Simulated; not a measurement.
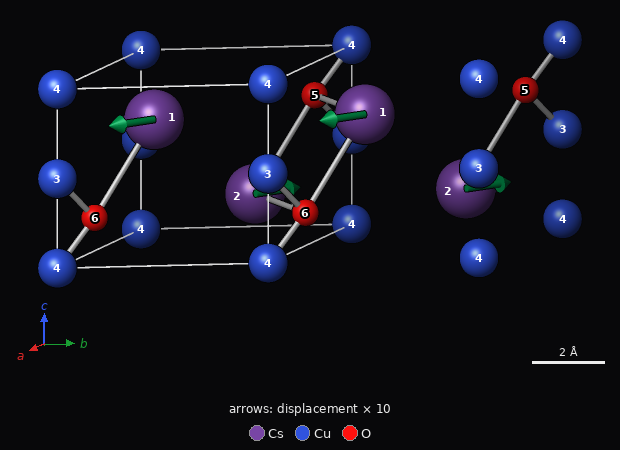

A relaxation of a crystal of CsCuO (set up in Cmcm). The starting structure is drawn; green arrows show the displacements (the part carried along by the change of the cell is left out), magnified 10 times.

Style: ball-and-stick. Shown: the cell of the calculation, repeated 1 × 2 × 1 with one cell outlined, slightly off an axis.

These are results of DFT r2SCAN, scalar-relativistic, plane waves, PAW, not measurements. (plane-wave cutoff 500 eV; k-point mesh 6 × 6 × 6; occupations gaussian; smearing width 0.02 eV; no spin polarisation; cell and atoms relaxed; force threshold 0.005 eV/Å; at most 80 steps)

**Which element moves most?**

Caesium: up to 0.16 Å, against 0.01 Å for oxygen.

**What happened in the run?**

After 4 accepted moves (6 points after the start) the energy has fallen by 57.8 meV per cell of the calculation. The largest force component goes from 0.27 to 0.0029 eV/Å. Pressure: 0.21 GPa at the start and 0.00 GPa at the end. The line search rejected the trial step at point 3 of the run, counted from 0. The SCF was repeated once at an unchanged geometry on a basis and grid sized afresh for the cell, which shifted the energy by 0.8 meV per cell of the calculation at most. The largest moves relative to the cell, 0.16 Å, are those of Cs1 and Cs2. Cs1 goes along [1 −1 0]. By element the largest moves are Cs 0.16 Å, O 0.01 Å. Cu stays in place. The volume changes by +2.0 %, with a = b 5.908 → 6.055 Å (+2.5 %), c 5.086 → 4.982 Å (−2.0 %), γ 120.1° → 121.0°. Among the contacts that change: Cs1–O6 3.280 → 3.182 Å, Cs1–Cu3 3.596 → 3.527 Å, Cs1–O5 2.986 → 3.053 Å, Cu3–Cu4 2.543 → 2.491 Å. Among the angles between lasting bonds that change: O5–Cs1–O5 162.1° → 155.4°, Cs1–O5–Cs1 162.1° → 155.4°, Cs1–O5–Cu3 96.4° → 98.9°. The space group stays Cmcm (No. 63).

Timing: the r2SCAN cell relaxation behind this (6 atoms in its input) took 2.6 min of wall time on one thread of Intel Xeon Platinum 8559C (Emerald Rapids). Launch command: `dft run input.yaml --threads 1 --pin off --max-ram 2560MiB --backend cpu --events-out ev --progress --plain --runs-dir out`. The host was shared, and the program was a development build.
